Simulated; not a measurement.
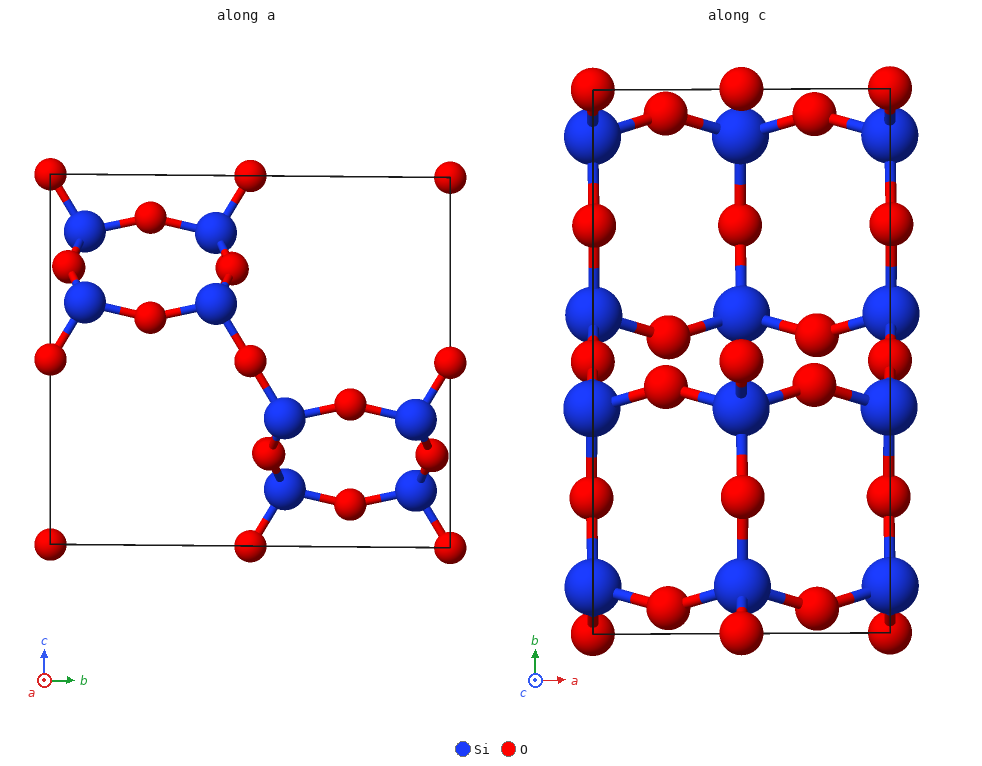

The crystal in a ball-and-stick representation, seen along the a axis and along the c axis. Lines trace the edges of the drawn cell (a repeat of the simulation cell).

SiO$_{2}$, a = 5.29 Å, b = 9.70 Å, c = 8.98 Å, α = 90.49°, β = 90.27°, γ = 89.71°.

Electronic-structure method: unnamed code, DFT PBE, scalar-relativistic, plane waves, PAW. Parameters: a cutoff energy of 420 eV, k-points about 0.23 Å⁻¹ apart, Gaussian smearing of 0.02 eV, no spin polarisation.

> What is the band gap, if any?

An insulator at this level, with a gap of 5.36 eV.

> What is the computed pressure?

The computed pressure is -1.0 GPa (stretched: it would shrink).

Origin of the cell: a structure listed in the Materials Project. Earlier steps of the study, as a rule a relaxation of our own, may have changed the cell and positions, so they can lie some per cent off the listed ones. A calculation with the program used it as input.

Cost: the run behind this (12 atoms in its input, 3 SCF iterations) took 78 s on 2 threads of Arm Neoverse V2, with a peak memory of 0.99 GiB. The host was shared, and the program was a development build.
